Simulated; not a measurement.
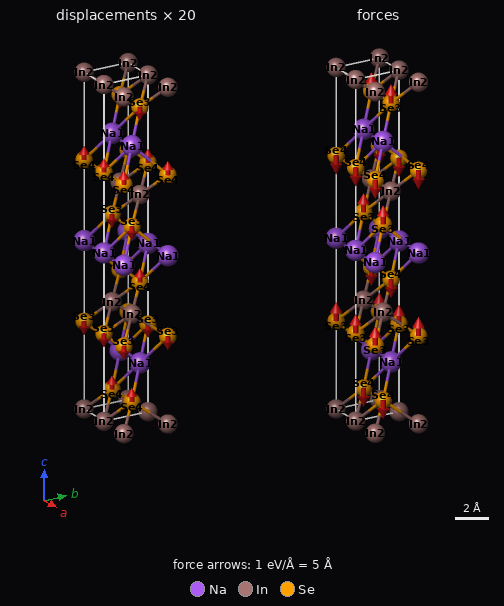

Left: a symmetric starting cell of NaInSe₂, with red arrows for the displacements applied to it (without the part that the change of the cell carries along). Right: the displaced structure with the computed forces. Besides, the cell is strained by +1.4 % along c and −1.6 % across it (volume −1.8 %). Style: ball-and-stick. Shown: the conventional cell (3 times the calculation's cell), repeated 2 × 1 × 1 with one cell outlined, slightly off an axis. Lengths and directions refer to the drawn axes.

All numbers below come from DFT r2SCAN, scalar-relativistic, plane waves, PAW. (plane-wave cutoff 500 eV; k-point mesh 9 × 9 × 9; occupations gaussian; smearing width 0.02 eV; no spin polarisation)

### How do the forces relate to the distortion?

The Se atoms are displaced by 0.04 Å relative to the cell: Se3 0.04 Å along −c. No relaxation follows. The starting cell wasn't computed here and needn't be at equilibrium, so the pressure needn't be due to the change alone. The pressure is 1.3 GPa (not all of it need come from the change, since the unchanged cell can be under pressure at this level too). The principal stresses (compression positive) are −0.8 GPa along c and 2.3 GPa across it. The largest forces, 0.24 eV/Å, act on Se3 and Se4; on Se3 it points along +c. The forces point straight back along the displacements (cosine −1.00). Among the bonded contacts that change: Na–Se 3.010 → 2.972 Å, In–Se 2.758 → 2.765 Å. The space group stays R-3m (No. 166).

Timing: the r2SCAN single point behind this (4 atoms in its input) took 31 s of wall time on one thread (processor not recorded). Launch command: `dft run input.yaml --threads 1 --pin off --max-ram 1331MiB --backend cpu --events-out ev --progress --plain --runs-dir out`. The program was a development build.
